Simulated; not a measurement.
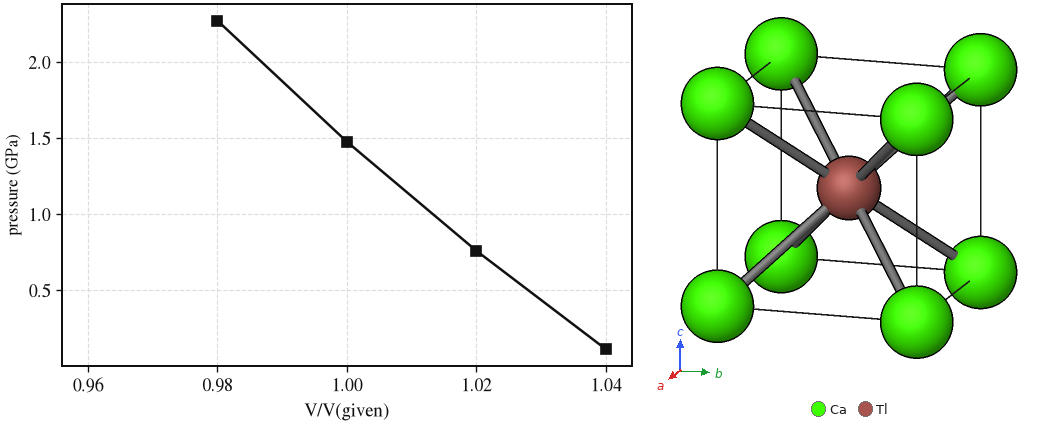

The picture above shows the pressure against V/V(given) for CaTl, space group Pm-3m (No. 221). The conventional cell is drawn beside the plot.

Starting cell:
```
Ca Tl
1.0
     3.84700    0.00000    0.00000
     0.00000    3.84700    0.00000
     0.00000    0.00000    3.84700
Ca Tl
1 1
Cartesian
  0.0000 0.0000 0.0000
  1.9235 1.9235 1.9235
```

How it was computed, with an electronic-structure code: periodic Kohn-Sham DFT of a crystal at fixed atoms, scaled to the stated factor times the given cell; pressure positive in compression. Level: PBE, no spin-orbit coupling.

- method: frozen-core PAW
- relativity: scalar
- k mesh: 10×10×10
- occupations: Fermi–Dirac
- smearing width: 0.03 eV
- wave cutoff: 420 eV
- PAW set: soft_2

V(given) is 28.47 Å³/atom.

The point at V/V(given) 0.96 is left out of the plot. What does the calculation give there?

| V/V(given) | pressure (GPa) |
| --- | --- |
| 0.96 | 3.164 |

Caveats: no spin-orbit coupling on heavy atoms; the volumes run don't bracket the minimum of the energy, so any equilibrium value is extrapolated.

Time and hardware: 5 timed runs behind this (inputs of 2 atoms) took 3.4 to 13 s of wall time each (median 3.5 s), on one thread (processor not recorded). Launch command: `dft run input.yaml --threads 1 --pin off --max-ram 2048MiB --backend cpu --events-out ev --progress --plain --runs-dir out`. The program was a development build.
